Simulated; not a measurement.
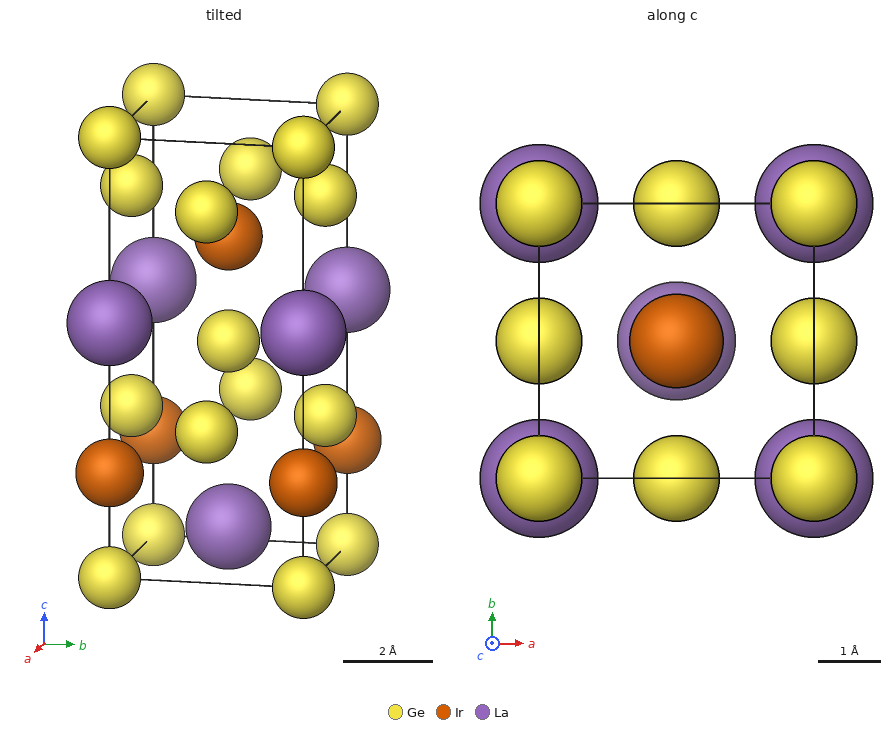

Drawn in the spheres-only manner and seen slightly off an axis and along the c axis. The conventional unit cell is outlined; an atom on or near a face, edge or corner is repeated at each equivalent position. Cell: a = 4.476 Å, b = 4.476 Å, c = 10.169 Å, α = 90.00°, β = 90.00°, γ = 90.00°.

- The structure is one of LaGe3Ir.
- It is body-centred tetragonal, space group I4mm (No. 107).
- With Z = 2, the cell contains 2 La, 6 Ge, 2 Ir.

The model was built from a structure listed in the Materials Project. Earlier steps of the study, as a rule a relaxation of our own, may have changed the cell and positions, so they can lie some per cent off the listed ones. It was run through an electronic-structure code as a DFT input.

Time and hardware: the PBE single point behind this (25 atoms in its input) needed 17 s on 8 threads of Arm Neoverse V2, with a peak memory of 3.1 GiB. The host was shared with other jobs. The program was a development build.
